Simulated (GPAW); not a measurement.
# TiO (P-6m2) in GPAW: convergence with k mesh

Aim: find how far k mesh must go before the results for TiO settle, at PBEsol. This setting moves, with any that are tied to it; all else stays.

All numbers are computed with GPAW 26.7.0; they aren't measurements. Logs are shortened: lines on timing, memory, paths and dates and some standing lists are left out, and cuts for length are marked. The log counts tension as positive stress, the text compression.

## 1. Starting point

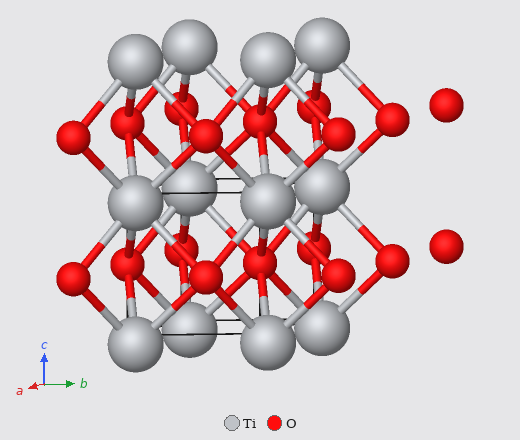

The structure, seen slightly off an axis (titanium light grey, oxygen red).

## 2. With k mesh 2 × 2 × 2

run.py reads:

```python
from ase import Atoms
from ase.dft.bandgap import bandgap
from ase.io import write
from ase.units import GPa
from gpaw import GPAW, PW, setup_paths

setup_paths.insert(0, '.')

atoms = Atoms(['Ti', 'O'],
              cell=[[3.031, 0.0, 0.0],
                    [-1.5155, 2.6249229989, 0.0],
                    [0.0, 0.0, 3.2377]],
              scaled_positions=[[0.6666666667, 0.3333333333, 0.0],
                                [0.0, 0.0, 0.5]],
              pbc=True)

calc = GPAW(mode=PW(800),
            xc='PBEsol',
            kpts={'size': (2, 2, 2), 'gamma': True},
            occupations={'name': 'fermi-dirac', 'width': 0.05},
            nbands=19,
            convergence={'density': 1e-05, 'energy': 1e-05},
            maxiter=100,
            txt='gpaw.txt')
atoms.calc = calc
energy = atoms.get_potential_energy()
forces = atoms.get_forces()
stress = atoms.get_stress()
calc.write('gs.gpw')
write('result.traj', atoms)
print(f'Energy: {energy:.6f} eV')
print('Forces (eV/A):')
print(forces.round(4))
print('Stress (GPa):', (stress / GPa).round(3))
print('Fermi level:', round(calc.get_fermi_level(), 4), 'eV')
print(f'Gap: {bandgap(calc)[0]:.4f} eV, direct: {bandgap(calc, direct=True)[0]:.4f} eV')
```

Potentials or basis: PAW data sets generated in the run's folder for this functional, pw.

Command:

```bash
> gpaw-setup -f PBEsol O Ti
> OMP_NUM_THREADS=1 python run.py
```

gpaw.txt:

```text
__  _  _
 | _ |_)|_||  |
 |__||  | ||/\| - 26.7.0

Input parameters:
  mode=PW(ecut=800.0),
  convergence={'density': 1e-05, 'energy': 1e-05},
  kpts=MonkhorstPack(size=(2, 2, 2), gamma=True),
  maxiter=100,
  nbands=19,
  occupations=Occupations(name='fermi-dirac', width=0.05),
  xc=XC(name='PBEsol')

Diagonalizing LCAO Hamiltonian
Converting LCAO to pw mode

       O

            Ti

Atoms  # Å, Bohr magnetons
|   | symbol |        x |        y |        z |    initial magnetic moments |
|---|--------|----------|----------|----------|-----------------------------|
| 0 |     Ti | 1.515500 | 0.874974 | 0.000000 | ( 0.0000,  0.0000,  0.0000) |
| 1 |      O | 0.000000 | 0.000000 | 1.618850 | ( 0.0000,  0.0000,  0.0000) |

Unit cell  # Å
| periodic |         x |        y |        z |  lengths |     angles |
|----------|-----------|----------|----------|----------|------------|
|      yes |  3.031000 | 0.000000 | 0.000000 | 3.031000 |  90.000000 |
|      yes | -1.515500 | 2.624923 | 0.000000 | 3.031000 |  90.000000 |
|      yes |  0.000000 | 0.000000 | 3.237700 | 3.237700 | 120.000000 |

Number of symmetries: 12
Symmetry operations  # r_c * U_cc + t_c -> r_c
|    | kind |            matrix            |
|----|------|------------------------------|
|  0 |  σ   |  1, 1, 0,  0,-1, 0,  0, 0, 1 |
|  1 |  C2  |  1, 1, 0,  0,-1, 0,  0, 0,-1 |
|  2 |  E   |  1, 0, 0,  0, 1, 0,  0, 0, 1 |
|  3 |  σ   |  1, 0, 0,  0, 1, 0,  0, 0,-1 |
|  4 |  C3  |  0, 1, 0, -1,-1, 0,  0, 0, 1 |
|  5 |  S3  |  0, 1, 0, -1,-1, 0,  0, 0,-1 |
|  6 |  σ   |  0,-1, 0, -1, 0, 0,  0, 0, 1 |
|  7 |  C2  |  0,-1, 0, -1, 0, 0,  0, 0,-1 |
|  8 |  σ   | -1, 0, 0,  1, 1, 0,  0, 0, 1 |
|  9 |  C2  | -1, 0, 0,  1, 1, 0,  0, 0,-1 |
| 10 |  C3  | -1,-1, 0,  1, 0, 0,  0, 0, 1 |
| 11 |  S3  | -1,-1, 0,  1, 0, 0,  0, 0,-1 |

BZ-sampling:
  Number of BZ points: 8
  Number of IBZ points: 4

  Monkhorst-Pack size: [2, 2, 2]
  Monkhorst-Pack shift: [0.25, 0.25, 0.25]

K-points  # in reciprocal-cell coordinates
|   |                                coordinates |     weight |
|---|--------------------------------------------|------------|
| 0 | (  0.00000000,   0.00000000,   0.00000000) | 0.12500000 |
| 1 | (  0.00000000,   0.00000000,   0.50000000) | 0.12500000 |
| 2 | (  0.50000000,   0.50000000,   0.00000000) | 0.37500000 |
| 3 | (  0.50000000,   0.50000000,   0.50000000) | 0.37500000 |

Plane wave coefficients: 1328
Cutoff: 800.0 eV

Spin-components: 1 (collinear spins)
Bands:           19
Projectors:      11
Spin-degeneracy: 2
Datatype:        complex128

Parallelization:
  kpt:    1
  domain: 1
  band:   1

Density:
  Valence electrons: 18.0
  Components: 1
  Grid points: [20 20 24]
  Charge: 0.0  # |e|

Potential:
  Grid points: [20 20 24]

species:
  Ti:
    name:    Titanium
    Z:       22.0
    valence: 12
    core:    10
    charge:  0.0  # [|e|]
    compensation charges:
      type: gauss
      rc: 0.38  # [Å]
      lmax: 2
    cutoffs:
      filter: 2.23  # [Å]
      core: 1.02  # [Å]
    projectors
    | kind |    occ | energy [eV] | rcut [Å] |
    |------|--------|-------------|----------|
    |   3s |  2.000 |     -62.441 |    1.270 |
    |   4s |  2.000 |      -4.477 |    1.270 |
    |   3p |  6.000 |     -38.776 |    1.058 |
    |   4p |  0.000 |      -1.449 |    1.058 |
    |   3d |  2.000 |      -4.275 |    1.058 |
    |    d |        |      22.937 |    1.058 |

    Using partial waves for Ti as LCAO basis

  O:
    name:    Oxygen
    Z:       8.0
    valence: 6
    core:    2
    charge:  0.0  # [|e|]
    compensation charges:
      type: gauss
      rc: 0.21  # [Å]
      lmax: 2
    cutoffs:
      filter: 1.17  # [Å]
      core: 0.83  # [Å]
    projectors
    | kind |    occ | energy [eV] | rcut [Å] |
    |------|--------|-------------|----------|
    |   2s |  2.000 |     -23.808 |    0.688 |
    |   2p |  4.000 |      -8.972 |    0.598 |
    |    s |        |       3.404 |    0.688 |
    |    p |        |      18.239 |    0.598 |
    |    d |        |       0.000 |    0.619 |

    Using partial waves for O as LCAO basis

Reference energy: -25231.714584  # eV

eigensolver:
  PPCG
  Converge bands: occupied
  niter=2

density mixing:
  MSR1-Mixer
  Pratt-step length: 0.05
  Maximum mixing coefficient: 0.75
  Old densities: 10
  SVD Regularization: 0.005
  Good broyden scale: 1.0
  Trust region scale: 1.0
  Backstep threshold: 4.0
  History deletion threshold: 6.0
  Fourier metric: weight=20.0, sigma=0.015

occupation numbers:
  Fermi-Dirac:
    width: 0.0500  # eV

poisson solver:
  ecut: 6400.0  # eV

xc functional:
  name: PBEsol with 2 nearest neighbor stencil

convergence criteria:
[... 6 lines left out ...]
|iter     | |      energy | eigst |  dens |
|---------|-|-------------|-------|-------|
|iter:   1| |  -18.052097 | -0.08 |       |
|iter:   2| |  -17.562258 | -2.40 | -0.99 |
|iter:   3| |  -16.828534 | -1.54 | -1.06 |
|iter:   4| |  -16.769707 | -2.61 | -1.46 |
|iter:   5| |  -16.775020 | -3.06 | -1.71 |
|iter:   6| |  -16.773384 | -3.65 | -2.24 |
|iter:   7| |  -16.772990 | -4.58 | -2.46 |
|iter:   8| |  -16.772996 | -6.24 | -3.46 |
|iter:   9| |  -16.772998c| -7.17 | -3.92 |
|iter:  10| |  -16.772998c| -8.13c| -4.86 |
|iter:  11| |  -16.772998c| -8.67c| -5.35c|

Converged in 11 steps
Energy contributions relative to reference atoms: (reference = -25231.714584)

Energy contributions:
  Kinetic:          -5.569077
  Coulomb:           0.613871
  Zero:              0.253452
  External:          0.000000
  Xc:              -12.059319
  Entropy:          -0.023849
  Spinorbit:         0.000000
  ----------------------------
  Free energy:     -16.784922
  Extrapolated:    -16.772998

dipole moment: (-1.775041, -8.806962, -10.335247)  # |e|*Ang

Fermi level: 7.957
Eigenvalues  # (at kpt = [0.000, 0.000, 0.000])
| band index |      eig [eV] | occ [0-2] |
|------------|---------------|-----------|
|          0 |       -49.929 |     2.000 |
|          1 |       -26.377 |     2.000 |
|          2 |       -25.979 |     2.000 |
|          3 |       -25.979 |     2.000 |
|          4 |       -11.413 |     2.000 |
|          5 |         3.697 |     2.000 |
[... 9 lines left out ...]
|         15 |        21.979 |     0.000 |
|         16 |        23.605 |     0.000 |
|        ... |               |           |
|         18 |        25.562 |     0.000 |

No gap
No difference between direct/indirect transitions

Forces  # eV/Ang
|       x |       y |       z |
|---------|---------|---------|
| 0.00000 | 0.00000 | 0.00000 |  # Ti   0
| 0.00000 | 0.00000 | 0.00000 |  # O    1

Stress tensor  # eV/Ang^3
|         x |        y |        z |
|-----------|----------|----------|
|  0.248133 | 0.000000 | 0.000000 |
| -0.000000 | 0.248133 | 0.000000 |
|  0.000000 | 0.000000 | 0.304443 |

# Writing to gs.gpw (mode='')
```

stdout:

```text
Energy: -16.772998 eV
Forces (eV/A):
[[0. 0. 0.]
 [0. 0. 0.]]
Stress (GPa): [39.755 39.755 48.777  0.     0.     0.   ]
Fermi level: 7.9575 eV
Gap: 0.0000 eV, direct: 0.0000 eV
```

Run time: 4.3 s. Hardware: 1 thread of AMD EPYC 9R14 (Zen 4), shared host; peak memory 0.14 GiB.

What came out:

```
Free energy            : -16.7849 eV
Pressure               : -42.8 GPa
Band gap on the k mesh : none (metal or under the smearing width)
```

## 3. With k mesh 3 × 3 × 3

run.py: that of step 2 with these lines changed.

```diff
@@ -18,3 +18,3 @@
             xc='PBEsol',
-            kpts={'size': (2, 2, 2), 'gamma': True},
+            kpts={'size': (3, 3, 3), 'gamma': True},
             occupations={'name': 'fermi-dirac', 'width': 0.05},
```

Potentials or basis: PAW data sets generated in the run's folder for this functional, pw.

Command:

```bash
> gpaw-setup -f PBEsol O Ti
> OMP_NUM_THREADS=1 python run.py
```

Wall time 4.5 s (1 thread of AMD EPYC 9R14 (Zen 4), shared host); peak memory 0.15 GiB.

Results:

```
Free energy            : -16.5674 eV
Pressure               : -39.9 GPa
Band gap on the k mesh : 0.24 eV, indirect (least direct gap 0.30 eV)
```

## 4. With k mesh 4 × 4 × 4

run.py: that of step 3 with these lines changed.

```diff
@@ -18,3 +18,3 @@
             xc='PBEsol',
-            kpts={'size': (3, 3, 3), 'gamma': True},
+            kpts={'size': (4, 4, 4), 'gamma': True},
             occupations={'name': 'fermi-dirac', 'width': 0.05},
```

Command:

```bash
> gpaw-setup -f PBEsol O Ti
> OMP_NUM_THREADS=1 python run.py
```

Run time: 5.6 s. Hardware: 1 thread of AMD EPYC 9R14 (Zen 4), shared host; peak memory 0.15 GiB.

What came out:

```yaml
Free_energy: -16.5783 eV
Pressure: -40.0 GPa
Band_gap_on_the_k_mesh: none (metal or under the smearing width)
```

## 5. With k mesh 5 × 5 × 4

run.py: that of step 4 with these lines changed.

```diff
@@ -18,3 +18,3 @@
             xc='PBEsol',
-            kpts={'size': (4, 4, 4), 'gamma': True},
+            kpts={'size': (5, 5, 4), 'gamma': True},
             occupations={'name': 'fermi-dirac', 'width': 0.05},
```

Command:

```bash
> gpaw-setup -f PBEsol O Ti
> OMP_NUM_THREADS=1 python run.py
```

It took 6.1 s on 1 thread of AMD EPYC 9R14 (Zen 4), shared host; peak memory 0.15 GiB.

Results (log left out):

- Free energy: -16.6257 eV
- Pressure: -40.2 GPa
- Band gap on the k mesh: none (metal or under the smearing width)

## 6. With k mesh 6 × 6 × 5

run.py: that of step 5 with these lines changed.

```diff
@@ -18,3 +18,3 @@
             xc='PBEsol',
-            kpts={'size': (5, 5, 4), 'gamma': True},
+            kpts={'size': (6, 6, 5), 'gamma': True},
             occupations={'name': 'fermi-dirac', 'width': 0.05},
```

Potentials or basis: PAW data sets generated in the run's folder for this functional, pw.

Command:

```bash
> gpaw-setup -f PBEsol O Ti
> OMP_NUM_THREADS=1 python run.py
```

Run time: 7.3 s. Hardware: 1 thread of AMD EPYC 9R14 (Zen 4), shared host; peak memory 0.15 GiB.

It converged, with:

| Item | Value |
| --- | --- |
| Free energy | -16.6302 eV |
| Pressure | -40.3 GPa |
| Band gap on the k mesh | 0.16 eV, indirect (least direct gap 0.23 eV) |

## 7. With k mesh 8 × 8 × 6

run.py: that of step 6 with these lines changed.

```diff
@@ -18,3 +18,3 @@
             xc='PBEsol',
-            kpts={'size': (6, 6, 5), 'gamma': True},
+            kpts={'size': (8, 8, 6), 'gamma': True},
             occupations={'name': 'fermi-dirac', 'width': 0.05},
```

Command:

```bash
> gpaw-setup -f PBEsol O Ti
> OMP_NUM_THREADS=1 python run.py
```

Run time: 11 s. Hardware: 1 thread of AMD EPYC 9R14 (Zen 4), shared host; peak memory 0.16 GiB.

The run converged. Its results:

| Property | Result |
| --- | --- |
| Free energy | -16.6272 eV |
| Pressure | -40.3 GPa |
| Band gap on the k mesh | none (metal or under the smearing width) |

## 8. With k mesh 9 × 9 × 7

run.py: that of step 7 with these lines changed.

```diff
@@ -18,3 +18,3 @@
             xc='PBEsol',
-            kpts={'size': (8, 8, 6), 'gamma': True},
+            kpts={'size': (9, 9, 7), 'gamma': True},
             occupations={'name': 'fermi-dirac', 'width': 0.05},
```

Command:

```bash
> gpaw-setup -f PBEsol O Ti
> OMP_NUM_THREADS=1 python run.py
```

It took 12 s on 1 thread of AMD EPYC 9R14 (Zen 4), shared host; peak memory 0.17 GiB.

Results (log left out):

| Property | Result |
| --- | --- |
| Free energy | -16.6279 eV |
| Pressure | -40.3 GPa |
| Band gap on the k mesh | 0.13 eV, direct |

## 9. With k mesh 11 × 11 × 9

run.py: that of step 8 with these lines changed.

```diff
@@ -18,3 +18,3 @@
             xc='PBEsol',
-            kpts={'size': (9, 9, 7), 'gamma': True},
+            kpts={'size': (11, 11, 9), 'gamma': True},
             occupations={'name': 'fermi-dirac', 'width': 0.05},
```

Potentials or basis: PAW data sets generated in the run's folder for this functional, pw.

Command:

```bash
> gpaw-setup -f PBEsol O Ti
> OMP_NUM_THREADS=1 python run.py
```

It took 18 s on 1 thread of AMD EPYC 9R14 (Zen 4), shared host; peak memory 0.19 GiB.

It converged, with:

```yaml
Free_energy: -16.6279 eV
Pressure: -40.3 GPa
Band_gap_on_the_k_mesh: none (metal or under the smearing width)
```

## 10. With k mesh 13 × 13 × 11

run.py: that of step 9 with these lines changed.

```diff
@@ -18,3 +18,3 @@
             xc='PBEsol',
-            kpts={'size': (11, 11, 9), 'gamma': True},
+            kpts={'size': (13, 13, 11), 'gamma': True},
             occupations={'name': 'fermi-dirac', 'width': 0.05},
```

Command:

```bash
> gpaw-setup -f PBEsol O Ti
> OMP_NUM_THREADS=1 python run.py
```

Run time: 26 s. Hardware: 1 thread of AMD EPYC 9R14 (Zen 4), shared host; peak memory 0.22 GiB.

The run converged. Its results:

```
Free energy            : -16.6279 eV
Pressure               : -40.3 GPa
Band gap on the k mesh : none (metal or under the smearing width)
```

## 11. The series at a glance

```
      k mesh  energy less the tightest run, at zero smearing (meV/atom)  pressure (GPa)  gap on the mesh (eV)  SCF cycles  CPU time (s)  peak memory (GiB)
   2 × 2 × 2                                                     -72.74          -42.76                 0.000          11           4.2               0.14
   3 × 3 × 3                                                      31.71          -39.91                 0.238          10           4.5               0.15
   4 × 4 × 4                                                      25.66          -39.95                 0.000          10           5.6               0.15
   5 × 5 × 4                                                       1.67          -40.21                 0.000          10           6.1               0.15
   6 × 6 × 5                                                      -0.76          -40.27                 0.162          10           7.3               0.15
   8 × 8 × 6                                                       0.40          -40.28                 0.000          10            11               0.16
   9 × 9 × 7                                                       0.18          -40.28                 0.132          10            12               0.17
 11 × 11 × 9                                                       0.01          -40.29                 0.000          10            18               0.19
13 × 13 × 11                                                       0.00          -40.29                 0.000          10            26               0.22
```

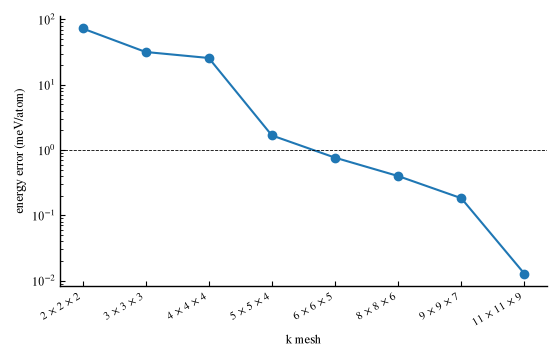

Size of the energy error against the tightest run, which is left out; errors under 0.01 meV/atom are drawn at 0.01, and the dashed line marks 1 meV/atom.

Against the tightest run, the energy stays within 1 meV/atom from 6 × 6 × 5 on; the pressure stays within 0.1 GPa from 5 × 5 × 4 on; the gap on the mesh stays within 0.01 eV from 11 × 11 × 9 on. Meshes of other sizes hit other points, so gaps and Fermi surfaces needn't settle smoothly. The tightest run that finished is the yardstick and may itself not be fully converged.

Caveats: a pressure of tens of GPa on the cell as given is suspect, and the run, the potentials or the cell itself is likely at fault; semilocal functionals often make such compounds metallic where correlation or magnetic order opens a gap, which also shifts bond lengths.
